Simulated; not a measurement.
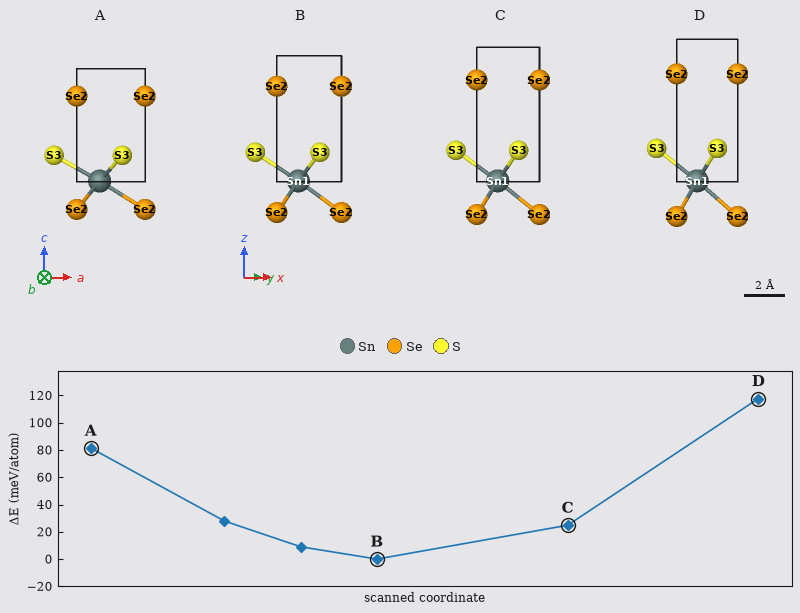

A scan of crystalline SnSeS (P3m1) along one coordinate. x, y and z are the Cartesian axes of the input. The picture is a ball-and-stick view of the cell of the calculation, seen along the b axis.

These are results of DFT PBEsol, scalar-relativistic, plane waves, PAW, not measurements. (plane-wave cutoff 420 eV; k-point mesh 9 × 9 × 6; occupations gaussian; smearing width 0.05 eV; no spin polarisation). Energies (free energies at the smearing named) are counted from the cell as listed in its source, which wasn't relaxed.

Q: Which coordinate changes from frame to frame?

A: The ratio of the cell's length along z to its lengths across, counted as 1 for the reference, is changed at fixed volume (a c/a path), with the atoms kept at their fractional coordinates. In the frames the relative ratio is 0.85 (A), 1.00 (B), 1.10 (C), 1.20 (D). The lowest computed point lies at the relative ratio 1.00 (0.0 meV/atom). The unrelaxed reference is under a pressure of −0.7 GPa. The distortion keeps the space group P3m1. At the relative ratio 1.20 the cell of the drawing goes a 3.760 → 3.538 Å, b 3.760 → 3.538 Å, c 6.364 → 7.187 Å. The band gap on the mesh, 0.91 eV in the reference, closes at 1.20.

Time and hardware: 6 of the runs behind this (PBEsol single point; inputs of 3 atoms) took 9.7 to 12 s of wall time each (median 12 s), on one thread (processor not recorded). The program was a development build.
